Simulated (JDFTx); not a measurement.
**Geometry relaxation of Mo (part 1 of 2)**

Mo (1 atom in the cell), computed with Kohn-Sham DFT of a periodic cell, LDA, SG15-PBE-1.2, no spin polarisation (JDFTx 1.7.0 (patched build)).

The structure derives from a Materials Project entry.

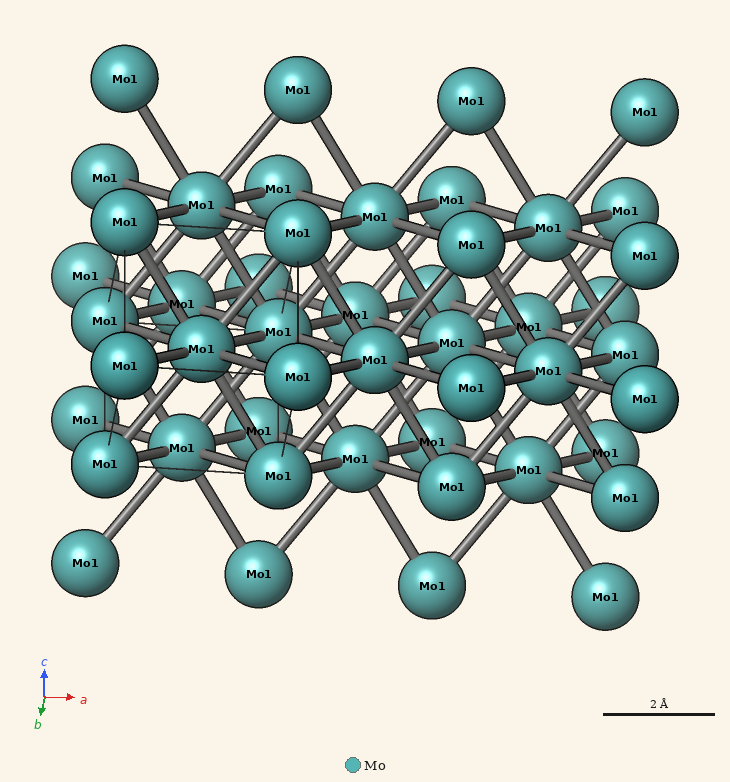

*The structure as given in the input (ball-and-stick view of the cell 2 times as large as that of the calculation, set on its symmetry axes, repeated 3 × 2 × 2, seen at an oblique angle; atoms are numbered from 1 in the order of the input). An atom can appear more than once, as a periodic image.*

## The input
```
include Mo.lattice
coords-type Lattice
include Mo.ionpos

ion-species pseudo/Mo.upf
elec-cutoff 40
elec-ex-corr lda-PW
kpoint-folding 6 6 6
elec-smearing Fermi 0.0018374661
elec-n-bands 13
electronic-SCF nIterations 100 energyDiffThreshold 1e-09
electronic-minimize nIterations 30 energyDiffThreshold 1e-7
forces-output-coords Cartesian
lattice-minimize nIterations 40 energyDiffThreshold 1e-6

dump-name run.$VAR
dump End Ecomponents EigStats BandEigs Kpoints Forces Stress ElecDensity KEdensity
```

## File Mo.lattice
```
lattice \
   -2.9929651906     2.9929651906     2.9929651906 \
    2.9929651906    -2.9929651906     2.9929651906 \
    2.9929651906     2.9929651906    -2.9929651906
```

## File Mo.ionpos
```
ion Mo     0.0000000000     0.0000000000     0.0000000000 1
```

Machine: 1 thread of Intel Xeon (Granite Rapids), 32 GiB of memory available, shared host.

Run as:
```bash
jdftx -c 1 -i Mo.in -o Mo.out
```

## Output
```
*************** JDFTx 1.7.0 (patched build) ***************

Input parsed successfully to the following command list (including defaults):
[... the input with its defaults ...]

---------- Setting up symmetries ----------

Found 48 point-group symmetries of the bravais lattice
Found 48 space-group symmetries with basis
Applied RMS atom displacement 0 bohrs to make symmetries exact.

---------- Initializing the Grid ----------
R =
[     -2.99297      2.99297      2.99297  ]
[      2.99297     -2.99297      2.99297  ]
[      2.99297      2.99297     -2.99297  ]
unit cell volume = 107.242
G =
[ -7.29365e-18    1.04966    1.04966  ]
[    1.04966 -7.29365e-18    1.04966  ]
[    1.04966    1.04966 -7.29365e-18  ]
Minimum fftbox size, Smin = [  32  32  32  ]
Chosen fftbox size, S = [  32  32  32  ]

---------- Exchange Correlation functional ----------
Initalized Slater LDA exchange.
Initalized Perdew-Wang LDA correlation.

---------- Setting up pseudopotentials ----------
Width of ionic core gaussian charges (only for fluid interactions / plotting) set to 0

Reading pseudopotential file 'pseudo/Mo.upf':
  'Mo' pseudopotential, 'PBE' functional
  WARNING: this pseudopotential is for another kind of functional than that of the calculation, 'lda-PW'.
  Generated using ONCVPSP code by D. R. Hamann
  14 valence electrons, 0 orbitals, 6 projectors, 602 radial grid points, with lMax = 2
  Core radius for overlap checks: 2.33 bohrs.

Initialized 1 species with 1 total atoms.

Folded 1 k-points by 6x6x6 to 216 k-points.

---------- Setting up k-points, bands, fillings ----------
Reduced to 16 k-points under symmetry.
Computing the number of bands and number of electrons
Calculating initial fillings.
nElectrons:  14.000000   nBands: 13   nStates: 16

----- Setting up reduced wavefunction bases (one per k-point) -----
average nbasis = 1295.218 , ideal nbasis = 1295.833

---------- Setting up ewald sum ----------
Optimum gaussian width for ewald sums = 1.868743 bohr.
Real space sum over 2197 unit cells with max indices [  6  6  6  ]
Reciprocal space sum over 2197 terms with max indices [  6  6  6  ]

---------- Allocating electronic variables ----------
Initializing wave functions:  (No orbitals for LCAO)  bandwidth-limited random numbers

--------- Lattice Minimization ---------

Setting the auxilliary hamiltonian equal to the subspace hamiltonian.

-------- Electronic minimization -----------
Will mix electronic density at each iteration.
	FillingsUpdate:  mu: +1.285769819  nElectrons: 14.000000
	FillingsUpdate:  mu: -0.218908808  nElectrons: 14.000000
SCF: Cycle:  0   F: -64.325463308881439   dF: -1.329e+01   |Residual|: 2.816e+00   |deigs|: 1.529e+00
	FillingsUpdate:  mu: +0.340688434  nElectrons: 14.000000
SCF: Cycle:  1   F: -66.028298031230932   dF: -1.703e+00   |Residual|: 1.581e+00   |deigs|: 6.763e-01
	FillingsUpdate:  mu: +0.926543152  nElectrons: 14.000000
SCF: Cycle:  2   F: -67.507855396094968   dF: -1.480e+00   |Residual|: 1.126e+00   |deigs|: 8.325e-01
	FillingsUpdate:  mu: +0.759506707  nElectrons: 14.000000
SCF: Cycle:  3   F: -68.509030921901669   dF: -1.001e+00   |Residual|: 1.115e-01   |deigs|: 3.189e-01
	FillingsUpdate:  mu: +0.682461508  nElectrons: 14.000000
SCF: Cycle:  4   F: -68.340197207194706   dF: +1.688e-01   |Residual|: 4.239e-01   |deigs|: 1.268e-01
	FillingsUpdate:  mu: +0.753300412  nElectrons: 14.000000
SCF: Cycle:  5   F: -68.512296286011960   dF: -1.721e-01   |Residual|: 5.766e-02   |deigs|: 1.131e-01
	FillingsUpdate:  mu: +0.753845746  nElectrons: 14.000000
SCF: Cycle:  6   F: -68.513297165960566   dF: -1.001e-03   |Residual|: 4.286e-02   |deigs|: 2.380e-03
	FillingsUpdate:  mu: +0.759508818  nElectrons: 14.000000
SCF: Cycle:  7   F: -68.514467485320822   dF: -1.170e-03   |Residual|: 7.917e-03   |deigs|: 9.506e-03
	FillingsUpdate:  mu: +0.760474155  nElectrons: 14.000000
SCF: Cycle:  8   F: -68.514462814659581   dF: +4.671e-06   |Residual|: 4.730e-03   |deigs|: 1.472e-03
	FillingsUpdate:  mu: +0.760337691  nElectrons: 14.000000
SCF: Cycle:  9   F: -68.514467047241396   dF: -4.233e-06   |Residual|: 4.050e-03   |deigs|: 2.079e-04
	FillingsUpdate:  mu: +0.759570937  nElectrons: 14.000000
SCF: Cycle: 10   F: -68.514478329641904   dF: -1.128e-05   |Residual|: 1.181e-03   |deigs|: 1.081e-03
	FillingsUpdate:  mu: +0.759545062  nElectrons: 14.000000
SCF: Cycle: 11   F: -68.514478394934187   dF: -6.529e-08   |Residual|: 3.397e-04   |deigs|: 6.084e-05
	FillingsUpdate:  mu: +0.759573627  nElectrons: 14.000000
SCF: Cycle: 12   F: -68.514478442867315   dF: -4.793e-08   |Residual|: 1.552e-04   |deigs|: 4.974e-05
	FillingsUpdate:  mu: +0.759573781  nElectrons: 14.000000
SCF: Cycle: 13   F: -68.514478448464629   dF: -5.597e-09   |Residual|: 1.059e-04   |deigs|: 4.332e-06
	FillingsUpdate:  mu: +0.759583733  nElectrons: 14.000000
SCF: Cycle: 14   F: -68.514478454641434   dF: -6.177e-09   |Residual|: 3.453e-05   |deigs|: 1.691e-05
	FillingsUpdate:  mu: +0.759588238  nElectrons: 14.000000
SCF: Cycle: 15   F: -68.514478455436830   dF: -7.954e-10   |Residual|: 2.084e-05   |deigs|: 8.736e-06
	FillingsUpdate:  mu: +0.759586968  nElectrons: 14.000000
SCF: Cycle: 16   F: -68.514478455574888   dF: -1.381e-10   |Residual|: 1.141e-05   |deigs|: 3.462e-06
SCF: Converged (|Delta E|<1.000000e-09 for 2 iters).

Setting wave functions to eigenvectors of Hamiltonian
# Lattice vectors:
R =
[     -2.99297      2.99297      2.99297  ]
[      2.99297     -2.99297      2.99297  ]
[      2.99297      2.99297     -2.99297  ]
unit cell volume = 107.242

# Strain tensor in Cartesian coordinates:
[            0            0            0  ]
[            0            0            0  ]
[            0            0            0  ]

# Stress tensor in Cartesian coordinates [Eh/a0^3]:
[  0.000457391            0            0  ]
[            0  0.000457391            0  ]
[            0            0  0.000457391  ]

# Ionic positions in lattice coordinates:
ion Mo   0.000000000000000   0.000000000000000   0.000000000000000 1

# Forces in Cartesian coordinates:
force Mo  -0.000000000000000   0.000000000000000   0.000000000000000 1

# Energy components:
   Eewald =      -59.5805255557201789
       EH =        9.1547815290459571
     Eloc =      -36.7642701453747875
      Enl =        5.2568843610897931
      Exc =       -7.7309701179521104
       KE =       21.1496673418717052
-------------------------------------
     Etot =      -68.5144325870396358
       TS =        0.0000458685352467
-------------------------------------
        F =      -68.5144784555748885

LatticeMinimize: Iter:   0  F: -68.514478455574888  |grad|_K:  1.788e-02

-------- Electronic minimization -----------
Will mix electronic density at each iteration.
	FillingsUpdate:  mu: +0.759586968  nElectrons: 14.000000
	FillingsUpdate:  mu: +0.768013214  nElectrons: 14.000000
SCF: Cycle:  0   F: -68.514592028411201   dF: -1.865e-04   |Residual|: 1.664e-02   |deigs|: 3.284e-05
	FillingsUpdate:  mu: +0.766006355  nElectrons: 14.000000
SCF: Cycle:  1   F: -68.514761660230633   dF: -1.696e-04   |Residual|: 5.566e-03   |deigs|: 3.206e-03
	FillingsUpdate:  mu: +0.765271193  nElectrons: 14.000000
SCF: Cycle:  2   F: -68.514777670365746   dF: -1.601e-05   |Residual|: 8.723e-04   |deigs|: 1.274e-03
	FillingsUpdate:  mu: +0.765452345  nElectrons: 14.000000
SCF: Cycle:  3   F: -68.514778444112906   dF: -7.737e-07   |Residual|: 2.353e-04   |deigs|: 2.174e-04
	FillingsUpdate:  mu: +0.765407395  nElectrons: 14.000000
SCF: Cycle:  4   F: -68.514778595148982   dF: -1.510e-07   |Residual|: 1.107e-04   |deigs|: 6.381e-05
	FillingsUpdate:  mu: +0.765408594  nElectrons: 14.000000
SCF: Cycle:  5   F: -68.514778619960282   dF: -2.481e-08   |Residual|: 1.955e-04   |deigs|: 2.515e-06
	FillingsUpdate:  mu: +0.765421729  nElectrons: 14.000000
SCF: Cycle:  6   F: -68.514778625749102   dF: -5.789e-09   |Residual|: 1.053e-04   |deigs|: 2.369e-05
	FillingsUpdate:  mu: +0.765416606  nElectrons: 14.000000
SCF: Cycle:  7   F: -68.514778627244013   dF: -1.495e-09   |Residual|: 7.956e-05   |deigs|: 5.344e-06
	FillingsUpdate:  mu: +0.765415497  nElectrons: 14.000000
SCF: Cycle:  8   F: -68.514778627716950   dF: -4.729e-10   |Residual|: 4.831e-05   |deigs|: 1.258e-06
	FillingsUpdate:  mu: +0.765412924  nElectrons: 14.000000
SCF: Cycle:  9   F: -68.514778627889726   dF: -1.728e-10   |Residual|: 8.206e-06   |deigs|: 1.681e-06
SCF: Converged (|Delta E|<1.000000e-09 for 2 iters).

Setting wave functions to eigenvectors of Hamiltonian
# Lattice vectors:
R =
[     -2.98646      2.98646      2.98646  ]
[      2.98646     -2.98646      2.98646  ]
[      2.98646      2.98646     -2.98646  ]
unit cell volume = 106.544

# Strain tensor in Cartesian coordinates:
[  -0.00217308            0            0  ]
[            0  -0.00217308            0  ]
[            0            0  -0.00217308  ]

# Stress tensor in Cartesian coordinates [Eh/a0^3]:
[  0.000402746            0            0  ]
[            0  0.000402746            0  ]
[            0            0  0.000402746  ]

# Ionic positions in lattice coordinates:
ion Mo   0.000000000000000   0.000000000000000   0.000000000000000 1

# Forces in Cartesian coordinates:
force Mo  -0.000000000000000   0.000000000000000   0.000000000000000 1

# Energy components:
   Eewald =      -59.7102807474382118
       EH =        9.1052056124635428
     Eloc =      -36.5928538265243333
      Enl =        5.2578156742867179
      Exc =       -7.7352852982650857
       KE =       21.1606644458143585
-------------------------------------
     Etot =      -68.5147341396630054
       TS =        0.0000444882267176
-------------------------------------
        F =      -68.5147786278897257

LatticeMinimize: Iter:   1  F: -68.514778627889726  |grad|_K:  1.564e-02  alpha:  1.000e+00  linmin: -1.000e+00
```
